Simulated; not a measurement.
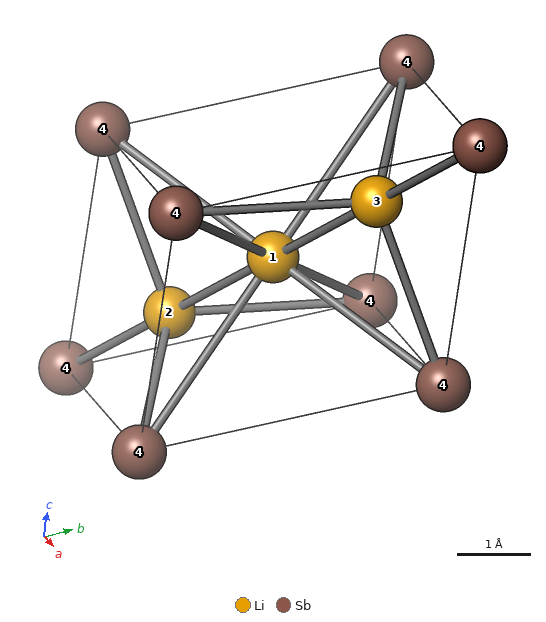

*The starting structure (ball-and-stick view of the reduced cell, seen slightly off an axis; atoms are numbered from 1 in the order of the input). An atom can appear more than once, as a periodic image.*

Near neighbours in the periodic cell (some may lie outside the picture): Li has 8 Li at 2.81 to 2.83 Å and 6 Sb at 3.26 to 3.27 Å; Li has 4 Li at 2.81 to 2.83 Å and 4 Sb at 2.81 to 2.83 Å; Sb has 14 Li at 2.81 to 3.27 Å.

## Run report: Li₃Sb, geometry relaxation

- system: Li₃Sb (Immm, 4 atoms in the cell)
- method: DFT r2SCAN, scalar-relativistic, plane waves, PAW, no spin polarisation

The structure derives from an entry of the Crystallography Open Database. It belongs to a series of runs on one base structure; here: strain along c alone, the other axes held, atoms relaxed: -1.0 %. Figures and captions count atoms from 1; the log counts them from 0 in places.

## The program's output
```
Warning: output.stress: scf.convergence.dr2_threshold = 6.4e-8 eV (the default of a walk held to its f_tol) is looser than the 4e-10 eV advised for a printed stress (1e-10 eV for each atom of the cell: 4). What an SCF threshold leaves in a stress goes as its square root, and in the free energy as the threshold itself, and one threshold admits the most on a small cell: of the crystals measured, under no hybrid functional and no lock of the moments, on runs that ended without the residual-converged pass, on stresses that held no estimate of that error, the worst erred by over 100 MPa in a component at 1e-7 eV an atom and by under 5 at 1e-10. Every solve of this run answers to scf.convergence.dr2_threshold, and the tensor of one is reported: a single SCF on the reported geometry and on this run's grids (its basis.xc_grid and basis.ecutrho_ratio typed), with scf.convergence.dr2_threshold at 4e-10 eV or tighter, prints it and tightens no other solve. Else set scf.convergence.dr2_threshold to 4e-10 eV or tighter. The threshold is an SCF's pass mark: one that does not reach it within its budget of iterations ends unconverged, or closes short of it on a stop that the run arms, and scf.convergence.dr2_threshold's page says what that costs each kind of run
Engine: dft, aarch64-unknown-linux-gnu
Pseudopotentials: kind: paw
Pseudopotential: Li, paw, valence charge 3, recommended cutoff 500 eV (meta_gga), Li.paw
Pseudopotential: Sb, paw, valence charge 15, recommended cutoff 500 eV (meta_gga), Sb.paw
Functional definition: r2SCAN
  parameter k0 = 0.174
  parameter k1 = 0.065
  parameter a1 = 4.9479
  exchange = r2scan_x(k0 = k0, k1 = k1, a1 = a1)
  correlation = r2scan_c
Crystal: 4 atoms, lattice volume = 69.374 Å³
Basis set: ecut = 500 eV, 1799 PW (Γ), exchange–correlation on 144×144×144 points (64 copies of the dense FFT grid, shifted against one another)
Bands: 16, of which v1, the nominal top of the filled ones, is band 12 counted from 1 (11 counted from 0)
Symmetry: 8 space group operations
Space group: Immm (ITA 71), of the structure as read, at distance tolerance 4.1e-5 Å
k-points: 95 of 512
Non-local potential: Li, projectors of the file, l = 0: 3, l = 1: 2, l = 2: 1
Non-local potential: Sb, projectors of the file, l = 0: 2, l = 1: 2, l = 2: 2, l = 3: 2
PAW form: soft (Blöchl's): semilocal exchange-correlation on the pseudo side does not see the compensation charge
PAW frozen core: Sb, regenerated for the run's functional (the file was generated under x = pbe(κ = 0.804, μ = 0.2195149727645171), c = pbe(β = 0.06672455060314922))
PAW one-centre angular grid: Li, 302 points (default); XC on 327 of its mesh's 2665 points in the sphere
PAW one-centre angular grid: Sb, 590 points (default); XC on 160 Gauss nodes
Initial density: superposition of atomic densities (neutral atoms: chi_scale 0, normalization atom), corrected by the library's trained network
Initial wavefunctions: pseudopotential atomic-orbital guess
Functional: x = r2scan, c = r2scan; τ floored in thin density (d = 2e-4 eV/Å³)
SCF iter   1: F=—  HF=-7117.382198 eV  |F-HF|=—  |Δ(HF+E_count)|=         —  Δρ=3.22e-3  dr2=2.26e-3  dr2_τ=3.92e-3  ethr=1.77e-3  ⟨swp⟩=6.3  Hψ=8183  notcnv=0
preconditioner: auto → none  [insulator: Δε(μ)=0.913 eV  Ē_g=8.113 eV  σ=0.020 eV  W_gap=1.00  n_scr=14 (ndim 8)  ℏωp=12.6 eV  f_vac=0.000  D(μ)=0.00/eV (n_scr^D=0)  ε∞_Penn≈3.4]
SCF iter   2: F=—  HF=-7117.450542 eV  |F-HF|=—  |Δ(HF+E_count)|=   6.83e-2  Δρ=1.53e-3  dr2=1.13e-3  dr2_τ=2.68e-5  ethr=9.40e-6  ⟨swp⟩=3.1  Hψ=4298  notcnv=0
SCF iter   3: F=—  HF=-7117.451862 eV  |F-HF|=—  |Δ(HF+E_count)|=   1.32e-3  Δρ=5.38e-4  dr2=8.94e-5  dr2_τ=8.75e-6  ethr=4.70e-6  ⟨swp⟩=2.9  Hψ=2944  notcnv=0
SCF iter   4: F=—  HF=-7117.451949 eV  |F-HF|=—  |Δ(HF+E_count)|=   8.68e-5  Δρ=7.38e-5  dr2=4.35e-6  dr2_τ=6.81e-8  ethr=3.73e-7  ⟨swp⟩=2.0  Hψ=1900  notcnv=0
iter 5 did not close the SCF: its close was put off for the readings that it lacked (scf_convergence_deferred on its scf_iter line)
SCF iter   5: F=-7117.451951 eV  HF=-7117.451951 eV  |F-HF|=3.29e-7  |Δ(HF+E_count)|=   2.27e-6  Δρ=2.21e-5  dr2=3.38e-7  dr2_τ=1.50e-9  ethr=1.81e-8  ⟨swp⟩=2.0  Hψ=1897  notcnv=0
SCF iter   6: F=-7117.451951 eV  HF=-7117.451951 eV  |F-HF|=3.31e-8  |Δ(HF+E_count)|=   1.43e-7  Δρ=5.79e-6  dr2=3.02e-8  dr2_τ=5.72e-10  ethr=1.41e-9  ⟨swp⟩=2.6  Hψ=5135  notcnv=0
SCF 1 converged in 6 iterations: F = -7117.451951 eV  dr2 = 3.02e-8
  greatest PAW one-centre occupation: 0.999 electrons in one spin orbital (limit 2), on the Li atom at site 2 (counted from 0), in its partial waves of l = 0
relax step   1: F+E_penalty+E_count = -7117.45195112 eV  Δ(F+E_penalty+E_count) = +0.000e0 eV  max|allowed force component| = 5.653e-3 eV/Å  Δτ_max = 0.0000 Å  (6 SCF iters, dr2 threshold 1.60e-6 eV, accepted)
Initial density: handed on by an earlier stage of this run
Initial wavefunctions: those handed on with the density
iter 1 solved again at ethr=1.27e-10 eV; its pass at ethr=3.10e-3 eV (dr2=3.04e-8 eV) is discarded
SCF iter   1: F=—  HF=-7117.451951 eV  |F-HF|=—  |Δ(HF+E_count)|=         —  Δρ=5.80e-6  dr2=3.04e-8  dr2_τ=5.75e-10  ethr=1.27e-10  ⟨swp⟩=1.0  Hψ=5345  notcnv=0
preconditioner: auto → none  [insulator: Δε(μ)=1.071 eV  Ē_g=8.128 eV  σ=0.020 eV  W_gap=1.00  n_scr=14 (ndim 8)  ℏωp=12.6 eV  f_vac=0.000  D(μ)=0.00/eV (n_scr^D=0)  ε∞_Penn≈3.4]
SCF iter   2: F=-7117.451951 eV  HF=-7117.451951 eV  |F-HF|=7.42e-9  |Δ(HF+E_count)|=   3.61e-8  Δρ=2.85e-6  dr2=6.48e-9  dr2_τ=8.43e-11  ethr=1.27e-10  ⟨swp⟩=4.0  Hψ=4546  notcnv=0
SCF 2 converged in 2 iterations: F = -7117.451951 eV  dr2 = 6.48e-9
relax step   2: F+E_penalty+E_count = -7117.45195113 eV  Δ(F+E_penalty+E_count) = -1.039e-8 eV  max|allowed force component| = 5.655e-3 eV/Å  Δτ_max = 0.0000 Å  (2 SCF iters, accepted)
iter 1 solved again at ethr=2.70e-11 eV; its pass at ethr=3.10e-3 eV (dr2=6.48e-9 eV) is discarded
SCF iter   1: F=—  HF=-7117.451951 eV  |F-HF|=—  |Δ(HF+E_count)|=         —  Δρ=2.85e-6  dr2=6.48e-9  dr2_τ=8.44e-11  ethr=2.70e-11  ⟨swp⟩=1.0  Hψ=8287  notcnv=0
SCF iter   2: F=-7117.451951 eV  HF=-7117.451951 eV  |F-HF|=2.61e-9  |Δ(HF+E_count)|=   6.77e-9  Δρ=1.48e-6  dr2=1.40e-9  dr2_τ=2.27e-11  ethr=2.70e-11  ⟨swp⟩=3.6  Hψ=3545  notcnv=0
SCF 3 converged in 2 iterations: F = -7117.451951 eV  dr2 = 1.40e-9
```

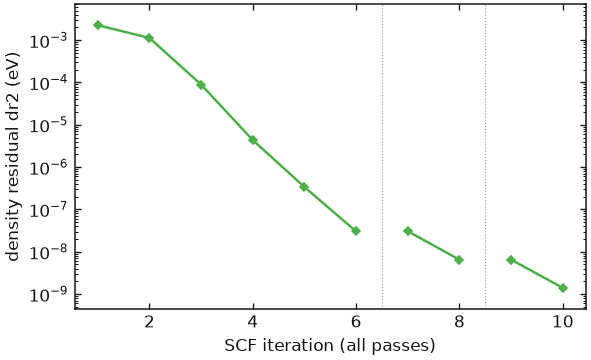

*Convergence of the self-consistent field: density residual dr2 against the SCF iteration. Dotted lines part the SCF passes that the log prints in full.*

```
SCF converged after 2 iterations
Free energy (F): -7117.451951 eV
Harris-Foulkes:  -7117.451951 eV  (|F-HF|=2.61e-9)
Internal energy: -7117.451951 eV  (E = F + TS)
E sigma→0 (E₀):  -7117.451951 eV
Fermi energy:    6.109754 eV
--- Per-component energies (eV) ---
  E_band       = -469.372977
  E_kinetic    = 274.181708
  E_local      = -2151.736617  (includes V_loc(G=0)·N_el)
  E_nonlocal   = 264.586554
  E_hartree    = 920.724125
  E_xc         = -159.645707
  E_vxc        = -148.661632  (∫ρ·V_xc dr)
  E_paw        = -4669.617648  (= ΣΔE_a)
  E_vpaw       = -558.743025  (= ΣTr[D̂ρ^β])
  E_aug_tail   = -0.000306  (compensation charges beyond the density's cutoff)
  E_vtau       = 9.551992  (kinetic-family band-sum trace: ∫τ·v_τ [+ j·A + Jᵃ·Aᵃ] dr)
  E_ewald      = -1596.450098
  E_core_change = 0.506037  (= ΣΔE_core)
  E_smearing   = -0.000000  (= −TS)
  E_closure    = 0.000000  (closes the sum)
  Σ components = -7117.451951   (vs F -7117.451951, Δ=0.00e0)
--- Forces (eV/Å), atoms counted from 1 ---
  atom   1  Li    -0.00000000    -0.00000000    -0.00000000
  atom   2  Li     0.00000000    -0.00000000    -0.00565508
  atom   3  Li    -0.00000000    -0.00000000     0.00565508
  atom   4  Sb    -0.00000000    -0.00000000    -0.00000000
  max |Σ_I F_I| component: 5.64e-18 eV/Å
--- Stress (GPa, compression-positive) ---
        0.387196       0.527380      -0.000000
        0.527380       0.387196      -0.000000
       -0.000000      -0.000000       0.269248
  P = ⅓ Tr σ = 0.3479 GPa (3.479 kbar)
--- Band table (eV; the first three rows and the last of 95) ---
  k-point 0: bands = ["-42.9877", "-41.9932", "-41.9837", "-22.9382", "-22.9370", "-22.9367", "-22.9243", "-22.9240", "-4.1672", "5.5089", "5.5453", "5.5746", "8.6000", "8.9040", "8.9799", "9.0029"]
  k-point 1: bands = ["-42.9877", "-41.9929", "-41.9841", "-22.9379", "-22.9368", "-22.9364", "-22.9242", "-22.9240", "-4.0764", "4.5812", "5.3693", "5.4037", "8.6737", "9.1778", "9.2351", "10.0071"]
  k-point 2: bands = ["-42.9876", "-41.9919", "-41.9852", "-22.9373", "-22.9362", "-22.9358", "-22.9240", "-22.9240", "-3.8318", "3.1054", "5.1114", "5.1223", "8.5765", "8.9687", "8.9936", "10.9730"]
  k-point 94: bands = ["-42.9873", "-41.9903", "-41.9868", "-22.9367", "-22.9346", "-22.9332", "-22.9253", "-22.9226", "-3.1102", "2.0370", "3.2903", "3.3800", "6.6707", "9.0093", "13.4222", "13.4690"]
--- Relaxed structure (2 steps of the walk, 2 accepted, 0 SCFs on fresh bases) ---
  F+E_penalty+E_count = -7117.45195113 eV   max|allowed force component| = 5.655e-3 eV/Å
  atoms:
    - { symbol: Li, position: [0.5, 0.5, 0.4999999999999999] }
    - { symbol: Li, position: [0.25, 0.25, 0.24999999999999994] }
    - { symbol: Li, position: [0.7499999999999999, 0.7499999999999999, 0.7499999999999999] }
    - { symbol: Sb, position: [0.0, 0.0, 0.0] }
```

## Trajectory as extended XYZ (Å, eV, eV/Å), 2 frames, from step=1 to step=2
```
4
Lattice="-0.0164 3.2559 3.2722 3.2559 -0.0164 3.2722 3.2395 3.2395 0.0000" Properties=species:S:1:pos:R:3:forces:R:3 step=1 energy=-7117.45195
Li    3.2395    3.2395    3.2722    0.0000   0.0000   0.0000
Li    1.6198    1.6198    1.6361    0.0000   0.0000  -0.0057
Li    4.8593    4.8593    4.9083    0.0000   0.0000   0.0057
Sb    0.0000    0.0000    0.0000    0.0000   0.0000   0.0000
4
Lattice="-0.0164 3.2559 3.2722 3.2559 -0.0164 3.2722 3.2395 3.2395 0.0000" Properties=species:S:1:pos:R:3:forces:R:3 step=2 energy=-7117.45195
Li    3.2395    3.2395    3.2722    0.0000   0.0000   0.0000
Li    1.6198    1.6198    1.6361    0.0000   0.0000  -0.0057
Li    4.8593    4.8593    4.9083    0.0000   0.0000   0.0057
Sb    0.0000    0.0000    0.0000    0.0000   0.0000   0.0000
```

The run was set up as follows.

## Input
```yaml
crystal:
  lattice:
    - [-0.0163611367, 3.2558661988, 3.2722273355]
    - [3.2558661988, -0.0163611367, 3.2722273355]
    - [3.2395050621, 3.2395050621, 0.0]
  atoms:
    - { symbol: Li, position: [0.5, 0.5, 0.5] }
    - { symbol: Li, position: [0.25, 0.25, 0.25] }
    - { symbol: Li, position: [0.75, 0.75, 0.75] }
    - { symbol: Sb, position: [0.0, 0.0, 0.0] }
basis:
  ecutwfc: 500
kpoints:
  mp_grid: { grid: [8, 8, 8] }
hamiltonian:
  xc: r2scan
scf:
  occupations: { method: gaussian, width: 0.02 }
output:
  forces: true
  stress: true
  eigenvalues: true
relax:
  adjacent_minimum: "off"
  f_tol: 0.008
  max_steps: 40
```

Run as:
```bash
dft run input.yaml --threads 1 --pin off --max-ram 2560MiB --backend cpu --events-out ev --progress --plain --runs-dir out
```

## Summary

```json
{"quantity": "outcome", "value": "converged"}
{"quantity": "space group (tolerance 0.01 Å)", "value": "Immm (71)"}
{"quantity": "electrons treated", "value": "24"}
{"quantity": "free energy", "value": "−7117.4520 eV"}
{"quantity": "Fermi energy", "value": "6.110 eV"}
{"quantity": "gap on the k-point mesh", "value": "1.07 eV"}
{"quantity": "pressure", "value": "0.35 GPa"}
{"quantity": "final volume", "value": "69.37 Å³"}
{"quantity": "largest force (length of the vector) at the end", "value": "0.006 eV/Å"}
{"quantity": "final cell", "value": "a = 4.616 Å, b = 4.616 Å, c = 4.581 Å, α = 60.25°, β = 60.25°, γ = 60.17°"}
{"quantity": "hardware", "value": "1 thread of Arm Neoverse V1, 24 GiB of memory available, shared host"}
{"quantity": "wall time", "value": "38 s"}
{"quantity": "peak memory", "value": "0.61 GiB"}
```

## Remarks

Warnings of the run: the SCF threshold is looser than advised for the printed stress.
